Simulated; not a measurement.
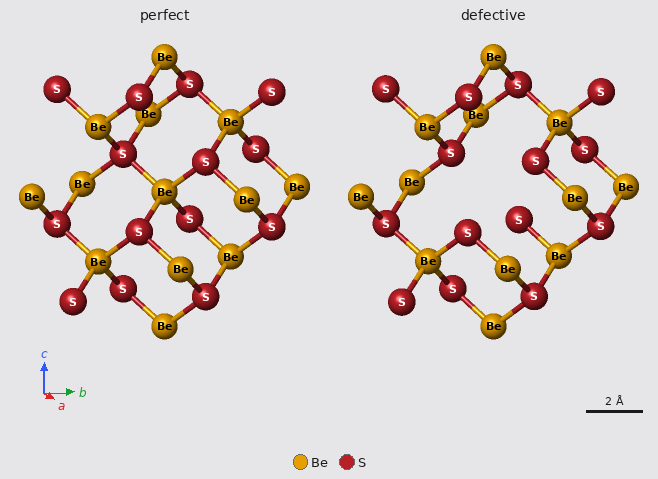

Left: perfect BeS. Right: the same region with one point defect, after relaxing the atoms in a supercell of 32 sites. A ball-and-stick model of the atoms within 5.4 Å of one point, in a slice 4.2 Å thick across the line of sight, seen slightly off an axis.

Level of theory: DFT PBE, scalar-relativistic, plane waves, PAW. Settings: plane-wave cutoff 420 eV; k-point mesh 2 × 2 × 2; occupations gaussian; smearing width 0.01 eV; mesh shifted by (0.5, 0.5, 0.5); collinear spin. The cell is small and the k-mesh coarse, so the numbers are rough. A uniform background neutralises the charged cell. The axes drawn are those of the host's conventional cell.

Question: Which defect is it?

Answer: A beryllium atom is taken out (a vacancy).

The charge state of the cell is −2.

Question: What does the relaxation do around it?

Answer: Around the empty Be site the host had 4 S at 2.11 Å; after relaxation the nearest atoms are 4 S at 2.16 Å. Of the host's atoms, a beryllium atom moves furthest from its site, by 0.06 Å. The cell ends without a net magnetic moment.

Wall times, where recorded: PBE single point (32 atoms), 4.5 s on 4 threads of Arm Neoverse V1; PBE relaxation (31 atoms), 49 s on 4 threads (processor not recorded). This isn't a like-for-like benchmark. Some machines were shared, so the times are rough. The program was a development build.
